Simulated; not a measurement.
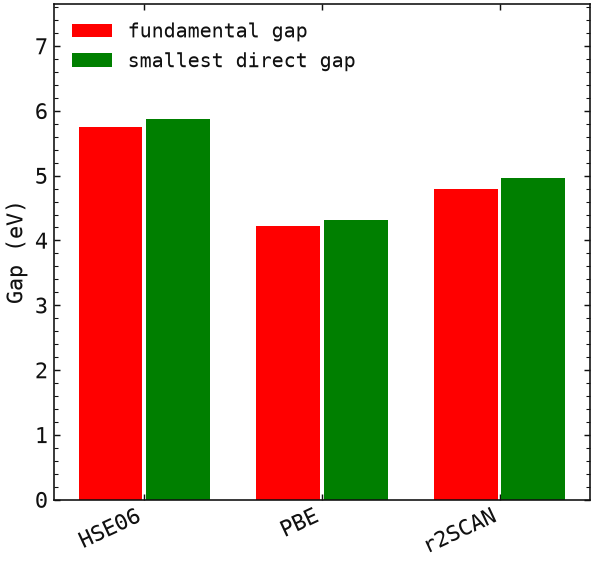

Gaps of ZnCl₂, space group P-1, 3 atoms in the cell, shear (xy) strain −4.6%, at several levels of theory on one cell (plane waves and PAW; edges over the mesh and the special points).

How does the gap depend on the level, and does its kind change?

Answer. In rising order: PBE 4.22 eV, r2SCAN 4.80 eV and HSE06 5.75 eV. It is indirect at every level.

Cost: 3 timed runs behind this (inputs of 3 atoms) needed 4.8 s to 1.9 min of wall time each, on 4 threads of Arm Neoverse V1. The hosts were shared with other jobs. The program was a development build.
